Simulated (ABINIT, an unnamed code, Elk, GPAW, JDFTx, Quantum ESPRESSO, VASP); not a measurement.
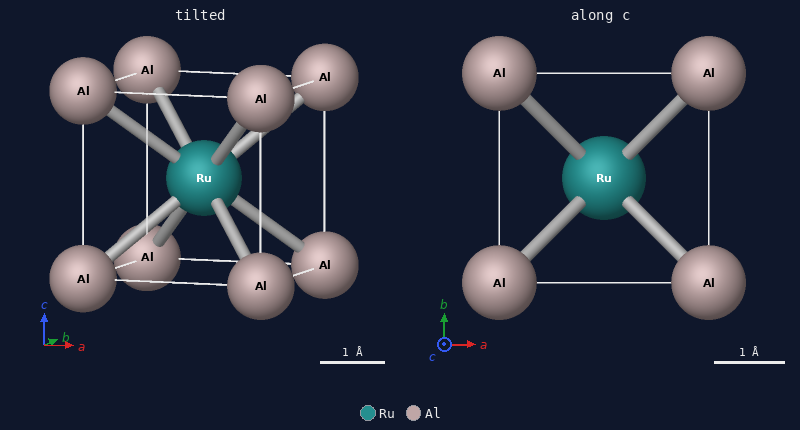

AlRu, caesium chloride (CsCl, B2) type, space group Pm-3m (No. 221), a = 2.992 Å, b = 2.992 Å, c = 2.992 Å, α = 90.00°, β = 90.00°, γ = 90.00° (13.39 Å³/atom). We look at a ball-and-stick model of the crystal slightly off an axis and along the c axis. The conventional unit cell is outlined; an atom on or near a face, edge or corner is repeated at each equivalent position. The cell is a structure as deposited in the Crystallography Open Database.

The cell was scaled uniformly, at fixed shape and fractional positions, in eight programs or potential sets. Alike in all runs: functional PBE; k mesh 9 × 9 × 9 on the run's cell of 2 atoms; occupations fermi-dirac, width 0.05 eV; no spin polarisation; no spin-orbit coupling.

Energies from the unnamed code (unnamed-code PAW soft_1):

| volume (Å³/atom) | E − E(lowest point) (meV/atom) |
| --- | --- |
| 12.584 | 49.33 |
| 12.851 | 24.54 |
| 13.119 | 8.62 |
| 13.387 | 0.72 |
| 13.655 | 0.00 |
| 13.922 | 5.76 |
| 14.190 | 17.30 |

Fit a third-order Birch-Murnaghan equation of state to these points.

Answer. V0 = 13.55 Å³/atom (a0 = 3.004 Å), B0 = 204 GPa and B0′ = 4.4. V0 lies 1.2 % above the volume of the cell as given.

The same fit in all programs:

| program | V0 (Å³/atom) | a0 (Å) | B0 (GPa) | B0′ |
| --- | --- | --- | --- | --- |
| unnamed code (unnamed-code PAW soft_1) | 13.55 | 3.004 | 204 | 4.4 |
| Quantum ESPRESSO (SSSP 1.3 efficiency) | ? | ? | ? | ? |
| VASP (PBE potentials, release 64 Ru_pv, Al) | 13.55 | 3.004 | 204 | 4.4 |
| ABINIT (JTH PAW PBE v2.0) | 13.57 | 3.005 | 204 | 4.4 |
| Elk (all-electron) | 13.55 | 3.004 | 204 | 4.4 |
| GPAW (PAW data 1.2.1) | 13.60 | 3.008 | 202 | 4.4 |
| JDFTx (PseudoDojo 0.5 standard) | 13.55 | 3.004 | 204 | 4.4 |
| unnamed-code LAPW (all-electron) | 13.55 | 3.003 | 203 | 4.4 |

What does Quantum ESPRESSO (SSSP 1.3 efficiency) give?

Answer. V0 = 13.54 Å³/atom, a0 = 3.003 Å, B0 = 204 GPa and B0′ = 4.4. The other rows span 13.55 to 13.60 Å³/atom and 202 to 204 GPa.

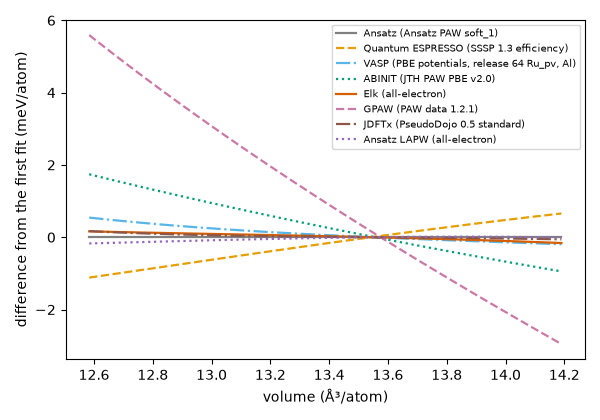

Each fitted curve, counted from its own minimum, less that of the unnamed code (unnamed-code PAW soft_1). With one functional throughout, the spread comes from potentials, basis sets and numerical settings; B0′ is uncertain by a few tenths over so narrow a range.

Wall-clock times with 2 atoms in the input, where recorded: PBE equation of state in the unnamed code (2 runs), 6.4 to 52 s each on one thread. They ran on various Arm Neoverse and Intel Xeon processors. Each time covers all that its run computed. The hosts were shared, and the unnamed code was a development build. The version of Quantum ESPRESSO was 7.5.
